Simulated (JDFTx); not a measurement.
## A series of single points on NaI

System: NaI (Fm-3m, 2 atoms in the cell).
Method: Kohn-Sham DFT of a periodic cell, PBEsol, PseudoDojo-SR-PBEsol-0.4.1-standard, no spin polarisation (JDFTx 1.7.0 (patched build)).

The 7 runs differ only in the geometry, by an even scaling of the cell at fixed fractional positions. The structure derives from an entry of the Crystallography Open Database.

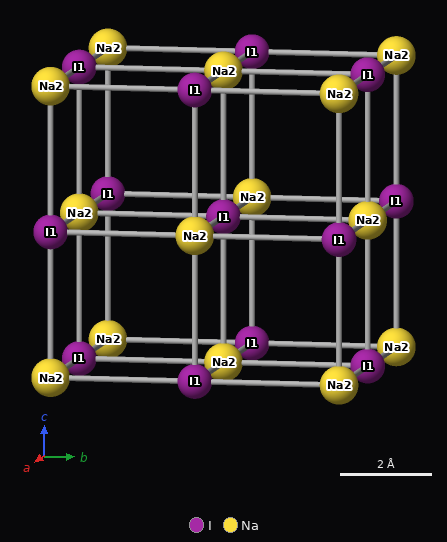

Figure 1. The structure of run 4 (ball-and-stick view of the cell 4 times as large as that of the calculation, set on its symmetry axes, seen slightly off an axis; atoms are numbered from 1 in the order of the input). An atom can appear more than once, as a periodic image.

## Input of run 4
```
lattice \
    0.0000000000     6.1159096297     6.1159096297 \
    6.1159096297     0.0000000000     6.1159096297 \
    6.1159096297     6.1159096297     0.0000000000
coords-type Lattice
ion I      0.5000000000     0.5000000000     0.5000000000 1
ion Na     0.0000000000     0.0000000000     0.0000000000 1

ion-species pseudo/I.upf
ion-species pseudo/Na.upf
elec-cutoff 44 352
elec-ex-corr gga-PBEsol
kpoint-folding 7 7 7
elec-smearing Fermi 0.0018374661
elec-n-bands 14
electronic-SCF nIterations 100 energyDiffThreshold 1e-09
electronic-minimize nIterations 30 energyDiffThreshold 1e-7
forces-output-coords Cartesian

dump-name run.$VAR
dump End Ecomponents EigStats BandEigs Kpoints Forces Stress
```

Command:
```bash
jdftx -c 1 -i NaI.in -o NaI.out
```

Lattice vectors (Å) and fractional positions of run 4:
```
   0.000000    3.236400    3.236400
   3.236400    0.000000    3.236400
   3.236400    3.236400    0.000000
I   0.500000  0.500000  0.500000
Na  0.000000  0.000000  0.000000
```

Run 6 differs from it as follows:
```diff
-    0.0000000000     6.1159096297     6.1159096297 \
-    6.1159096297     0.0000000000     6.1159096297 \
-    6.1159096297     6.1159096297     0.0000000000
+    0.0000000000     6.1963913542     6.1963913542 \
+    6.1963913542     0.0000000000     6.1963913542 \
+    6.1963913542     6.1963913542     0.0000000000
```

## Results, with one run withheld

```csv
run,volume per atom (Å³),"free energy per atom, from the lowest run given (meV)",pressure (GPa),gap on the mesh (eV)
1,31.865,1.42,0.54,3.67
2,32.543,0.00,0.14,3.61
3,33.221,0.16,−0.21,3.56
4,33.899,1.72,−0.53,3.51
5,34.577,4.52,−0.80,3.46
6,35.255,?,?,?
7,35.933,13.27,−1.25,3.37
```

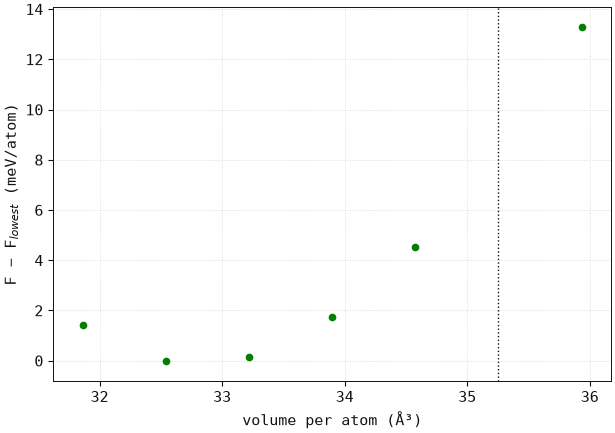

Figure 2. Free energy per atom of the runs given; the dotted line marks run 6.

Estimate the energy of run 6 from the others.

A cubic polynomial in V^(−2/3) (the Birch–Murnaghan form), fitted to the 6 runs given, misses them by under 0.01 meV per atom. With x = V^(−2/3) − 0.09598 Å⁻², it reads F = 0.94551 − 1319.8 x + 4.071e+05 x² + 2.0226e+06 x³ (meV per atom). At run 6 it gives 8.41 meV per atom, and the run itself gives 8.41. The slope of the fit gives a pressure −dF/dV of −1.04 GPa there, and the run prints −1.04 GPa. The fit has its minimum at 32.805 Å³ per atom, where V d²F/dV² gives 17.2 GPa: the bulk modulus at this level, since symmetry fixes the shape and the positions. The gap on the mesh goes, without turning, from 3.67 eV in run 1 to 3.37 eV in run 7; run 6 has 3.41 eV. These are gaps of this functional on this mesh, which can miss the band edges; they aren't the measured gap.

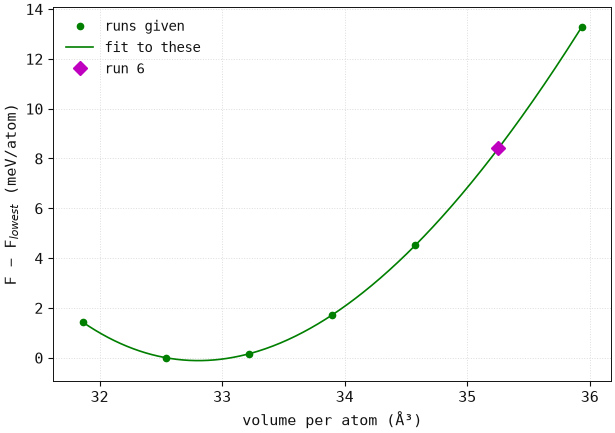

Figure 3. The fit and the withheld run.

## Some lines of the output (run 6)
```
[...]
unit cell volume = 475.824
     Etot =      -57.3792425210787798
        F =      -57.3792425210787940
	HOMO-LUMO gap: +0.125384
	Optical gap  : +0.125384 at state 0 ( [ +0.000000 +0.000000 +0.000000 ] spin 0 )
```

Cost: 7 timed runs behind this (PBEsol equation of state; inputs of 2 atoms) needed 77 to 86 s of wall time each (median 78 s), on one thread of Arm Neoverse V1. The hosts were shared with other jobs, which can slow a run.
